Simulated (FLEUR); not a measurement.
## A series of single points on Er

System: Er (Im-3m, 1 atom in the cell).
Method: Kohn-Sham DFT of a periodic cell, PBE, all-electron, spin-polarised (FLEUR MaX-R8.1 (later development tree)).

The 7 runs differ only in the geometry, by an even scaling of the cell at fixed fractional positions. The structure derives from a Materials Project entry.

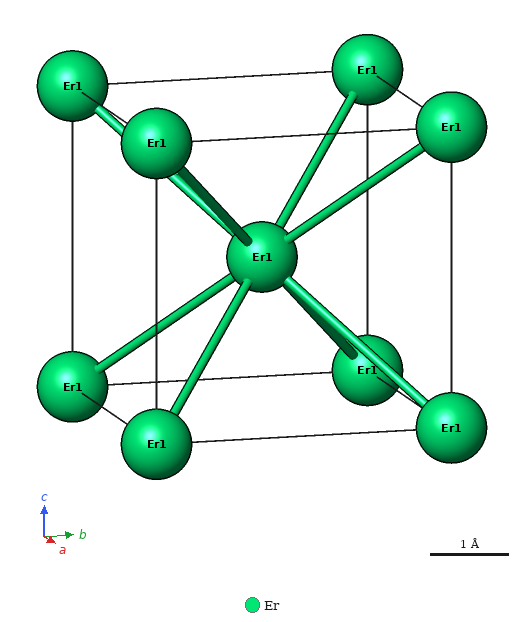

Figure 1. The structure of run 4 (ball-and-stick view of the cell 2 times as large as that of the calculation, set on its symmetry axes, seen slightly off an axis; atoms are numbered from 1 in the order of the input).

**Input of run 4**
```
<?xml version="1.0" encoding="UTF-8" standalone="no"?>
<fleurInput fleurInputVersion="0.39">
   <comment>
      Er                                                                                                  
   </comment>
   <calculationSetup>
      <cutoffs Kmax="3.8" Gmax="11.8" GmaxXC="11.8" numbands="0"/>
      <scfLoop itmax="60" minDistance="0.00001" maxIterBroyd="15" imix="Anderson" alpha="0.05" precondParam="0.0" spinf="2.0" sdNocoIR="T"/>
      <coreElectrons ctail="T" frcor="F" kcrel="0" coretail_lmax="0"/>
      <xcFunctional name="pbe" relativisticCorrections="F"/>
      <magnetism jspins="2"/>
      <soc l_soc="F" theta="0.0" phi="0.0" spav="F"/>
      <expertModes spex="0" secvar="F"/>
      <geometryOptimization l_f="T" forcealpha="1.0" forcemix="BFGS" epsdisp="0.0005" epsforce="0.0002"/>
      <ldaU l_linMix="F" mixParam="0.05" spinf="1.0"/>
   </calculationSetup>
   <cell>
      <bzIntegration valenceElectrons="22.0" mode="hist" fermiSmearingEnergy="0.00183747">
         <kPointListSelection listName="default-1"/>
         <!-- k-points included here -->
         <xi:include xmlns:xi="http://www.w3.org/2001/XInclude" href="kpts.xml"> </xi:include>
      </bzIntegration>
      <!-- symmetry operations included here -->
      <xi:include xmlns:xi="http://www.w3.org/2001/XInclude" href="sym.xml"> </xi:include>
      <bulkLattice scale="1.0">
         <bravaisMatrix>
            <row-1>   -3.7377619759887768     3.7377619759887768     3.7377619759887768</row-1>
            <row-2>    3.7377619759887768    -3.7377619759887768     3.7377619759887768</row-2>
            <row-3>    3.7377619759887768     3.7377619759887768    -3.7377619759887768</row-3>
         </bravaisMatrix>
      </bulkLattice>
   </cell>
   <atomSpecies>
      <species name="Erbium (Er3.000" element="Er" atomicNumber="68">
         <mtSphere radius="2.66" gridPoints="879" logIncrement="0.015"/>
         <atomicCutoffs lmax="11" lnonsphr="8"/>
         <electronConfig flipSpins="F">
            <coreConfig>(1s1/2) (2s1/2) (2p1/2) (2p3/2) (3s1/2) (3p1/2) (3p3/2) (4s1/2) (3d3/2) (3d5/2) (4p1/2) (4p3/2) (4d3/2) (4d5/2)</coreConfig>
            <valenceConfig>(5s1/2) (5p1/2) (5p3/2) (6s1/2) (4f5/2) (4f7/2)</valenceConfig>
            <stateOccupation state="(4f5/2)" spinUp="3.0" spinDown="2.1428571428571"/>
            <stateOccupation state="(4f7/2)" spinUp="4.0" spinDown="2.8571428571429"/>
         </electronConfig>
         <energyParameters s="6" p="5" d="5" f="4"/>
         <lo type="SCLO" l="0" n="5" eDeriv="0"/>
         <lo type="HELO" l="1" n="6" eDeriv="0"/>
         <lo type="HELO" l="1" n="6" eDeriv="1"/>
         <lo type="SCLO" l="2" n="5" eDeriv="2"/>
         <lo type="SCLO" l="3" n="4" eDeriv="2"/>
      </species>
   </atomSpecies>
   <atomGroups>
      <atomGroup species="Erbium (Er3.000">
         <relPos label="                   1">.0000000000 .0000000000 .0000000000</relPos>
         <force calculate="T" relaxXYZ="TTT"/>
      </atomGroup>
   </atomGroups>
   <output dos="F" band="F" slice="F">
      <checks vchk="F" cdinf="F"/>
      <bandDOS minEnergy="-.5*Htr" maxEnergy="0.5*Htr" sigma="0.015" storeEVData="T"/>
      <vacuumDOS vacdos="F" integ="F" star="F" nstars="0" locx1="0.0" locy1="0.0" locx2="0.0" locy2="0.0" nstm="0" tworkf="0.0"/>
      <unfoldingBand unfoldBand="F" supercellX="1" supercellY="1" supercellZ="1"/>
      <plotting iplot="0" polar="F">
         <plot TwoD="T" vec1="  1.0  0.0  0.0" vec2="  0.0  1.0  0.0" vec3="  0.0  0.0  1.0" zero="  0.0  0.0  0.0" file="plot"/>
      </plotting>
      <chargeDensitySlicing numkpt="0" minEigenval="0.0" maxEigenval="0.0" nnne="0" pallst="F"/>
      <specialOutput eonly="F"/>
      <moessbauerParams electricFieldGradient="T" isomerShift="T" coreHyperfine="T" valenceHyperfine="T"/>
      <magneticCircularDichroism mcd="F" energyLo="-10.0" energyUp="0.0"/>
   </output>
  <!-- We include the file relax.xml here to enable relaxations (see documentation) -->
  <xi:include xmlns:xi="http://www.w3.org/2001/XInclude" href="relax.xml"> <xi:fallback/> </xi:include>
</fleurInput>
```

Command:
```bash
inpgen -f crystal.txt -profile fastHighL; fleur_MPI
```

Lattice vectors (Å) and fractional positions of run 4:
```
  -1.977938    1.977938    1.977938
   1.977938   -1.977938    1.977938
   1.977938    1.977938   -1.977938
Er  0.000000  0.000000  0.000000
```

Run 5 has the same physical settings and fractional positions; its lattice vectors (Å) are:
```
  -1.991038    1.991038    1.991038
   1.991038   -1.991038    1.991038
   1.991038    1.991038   -1.991038
```

**Results, with one run withheld**

| run | volume per atom (Å³) | free energy per atom, from the lowest run given (meV) |
| --- | --- | --- |
| 1 | 29.096 | 43.23 |
| 2 | 29.715 | 30.13 |
| 3 | 30.334 | 20.18 |
| 4 | 30.953 | 11.94 |
| 5 | 31.572 | ? |
| 6 | 32.191 | 2.27 |
| 7 | 32.810 | 0.00 |

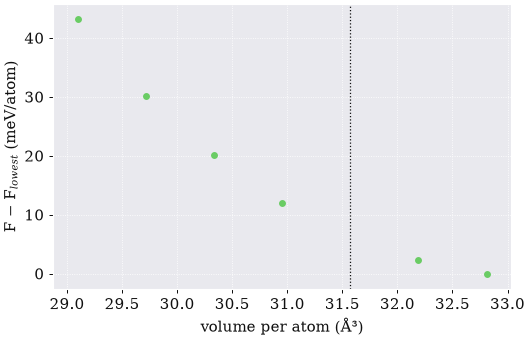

Figure 2. Free energy per atom of the runs given; the dotted line marks run 5.

What should run 5 give?

A cubic polynomial in V^(−2/3) (the Birch–Murnaghan form), fitted to the 6 runs given, misses them by at most 0.20 meV per atom. With x = V^(−2/3) − 0.10176 Å⁻², it reads F = 13.73 + 5394.6 x + 5.1459e+05 x² + 2.237e+06 x³ (meV per atom). At run 5 it gives 6.21 meV per atom, and the run itself gives 6.11. The fit has no minimum inside this range.

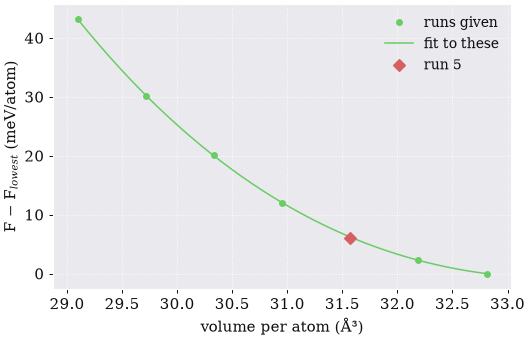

Figure 3. The fit and the withheld run.

**Output (run 5)**
```
Welcome to FLEUR        (www.flapw.de)
      MaX-Release 8.1          (www.max-centre.eu)

 ========== k-point set info ==========
 Selected k-point list: default-1
 k-point list type: mesh
 9 x 9 x 9
 Number of k points: 35

 ------------Calculation Setup---------------------------
 Number of MPI-tasks      :            1
 Number of PE/node        :            1
 Number of OMP-threads    :            1
 Most efficient MPI parallelization for:
           1           5           7          35
 Additional eigenvalue parallelization possible
 Number of basis functions:          244
 Approximate size of matrices (H+S) per k-point:         0.001 GB
 --------------------------------------------------------

 Iteration:     1   Distance:     115.80185842 me/bohr^3

 Iteration:     2   Distance:      24.99550116 me/bohr^3

 Iteration:     3   Distance:       9.83927672 me/bohr^3

 Iteration:     4   Distance:      19.46476084 me/bohr^3

 Iteration:     5   Distance:      10.32950079 me/bohr^3

 Iteration:     6   Distance:      10.18512794 me/bohr^3

 Iteration:     7   Distance:      28.80225571 me/bohr^3

 Iteration:     8   Distance:      17.96143211 me/bohr^3

 Iteration:     9   Distance:      17.76365181 me/bohr^3

 Iteration:    10   Distance:       5.98316183 me/bohr^3

 Iteration:    11   Distance:       7.56883416 me/bohr^3

 Iteration:    12   Distance:       4.19064774 me/bohr^3

 Iteration:    13   Distance:       1.85022869 me/bohr^3

 Iteration:    14   Distance:       1.91853451 me/bohr^3

 Iteration:    15   Distance:       0.44368287 me/bohr^3

 Iteration:    16   Distance:       0.19688843 me/bohr^3

 Iteration:    17   Distance:       0.18149268 me/bohr^3

 Iteration:    18   Distance:       0.15392229 me/bohr^3

 Iteration:    19   Distance:       0.10058515 me/bohr^3

 Iteration:    20   Distance:       0.33432105 me/bohr^3

 Iteration:    21   Distance:       0.01459496 me/bohr^3

 Iteration:    22   Distance:       0.02471712 me/bohr^3

 Iteration:    23   Distance:       0.03086868 me/bohr^3

 Iteration:    24   Distance:       0.00309928 me/bohr^3

 Iteration:    25   Distance:       0.00231287 me/bohr^3

 Iteration:    26   Distance:       0.00134211 me/bohr^3

 Iteration:    27   Distance:       0.00136553 me/bohr^3

 Iteration:    28   Distance:       0.00012371 me/bohr^3

 Iteration:    29   Distance:       0.00002592 me/bohr^3

 Iteration:    30   Distance:       0.00001396 me/bohr^3

 Iteration:    31   Distance:       0.00001317 me/bohr^3

 Iteration:    32   Distance:       0.00000943 me/bohr^3

 ********************************************************************
 Run finished successfully
 Stop message:
   all done
 ********************************************************************
```

Wall time of the runs: PBE equation of state (6 runs), 35 to 57 s each; PBE single point, 88 s. They ran on one thread of Arm Neoverse V1. The times give a sense of scale, and aren't a controlled comparison. The hosts were shared with other jobs, which can slow a run.
